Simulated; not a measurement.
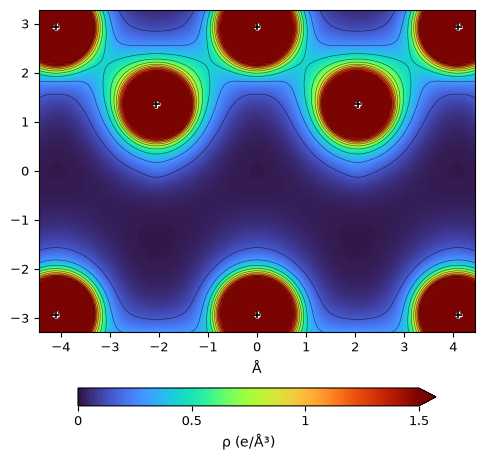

The valence electron density on a plane through atoms (crosses mark nuclei in the plane).

Theory: DFT r2SCAN, scalar-relativistic, plane waves, PAW.

Candidates:
A. InGaAs₂, a = 4.10 Å, b = 4.10 Å, c = 5.87 Å, α = 90.00°, β = 90.00°, γ = 90.00°. Space group P-4m2; a structure from a database of computed crystals, not necessarily the ambient phase; changed on purpose from its base cell (strain -0.030 along x and y, -0.015 along z, atoms carried along); computed pressure about 2 GPa in this cell.
B. C, a = 2.46 Å, b = 4.25 Å, c = 6.70 Å, α = 90.00°, β = 90.00°, γ = 90.00°. Space group Fmmm.

Question: Which candidate gave the map?

Answer: Candidate A: InGaAs₂ on the (100) plane of the conventional cell, which holds In and As. In–As (2.59 Å): ρ is about 0.45 e/Å³ halfway.

Time and hardware: of two timed runs behind this (r2SCAN single point), the shorter took 13 s of wall time and the longer 94 s, on one thread of Arm Neoverse V2 or Intel Xeon at 2.5 GHz (Skylake/Cascade Lake). Shared hosts; development build.
